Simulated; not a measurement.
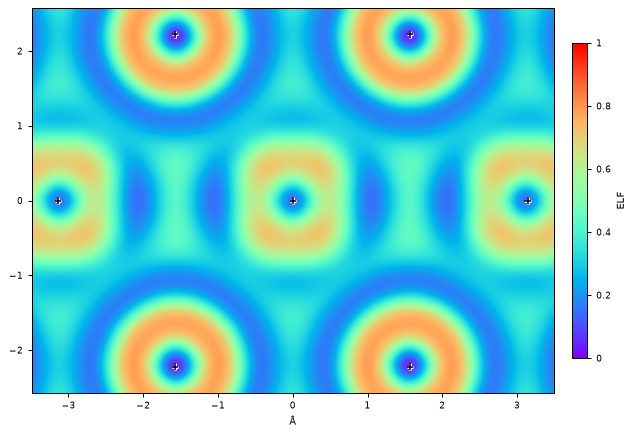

The electron localisation function on a plane through atoms (crosses mark nuclei in the plane).

Theory: Kohn-Sham DFT of a periodic cell, HSE06, built-in PAW.

Candidates:
A. NbRu, a = 3.14 Å, b = 3.14 Å, c = 3.14 Å, α = 90.00°, β = 90.00°, γ = 90.00°. Space group Pm-3m.
B. GaAs, a = 3.61 Å, b = 3.61 Å, c = 3.57 Å, α = 90.00°, β = 90.00°, γ = 120.00°. Space group P-6m2; a cell that goes back to a database of computed crystals (as listed there, or changed since), not necessarily the ambient phase; a generated structure, not necessarily the stable one; computed pressure about −2 GPa in this cell.

Question: Which system is this?

Answer: Candidate A: NbRu on the (011) plane of the conventional cell, which holds Ru and Nb. Nb–Ru (2.72 Å): the ELF is about 0.25 at the midpoint: no localised pair shows between them.

Wall-clock times with 2 atoms in the input: HSE06 band structure, 37 s; HSE06 cell relaxation, 56 s. They ran on one NVIDIA H100 GPU, with 2 threads of AMD EPYC 7R13 (Zen 3). Each time covers all that its run computed. The hosts were shared, so the times are rough. The program was a development build.
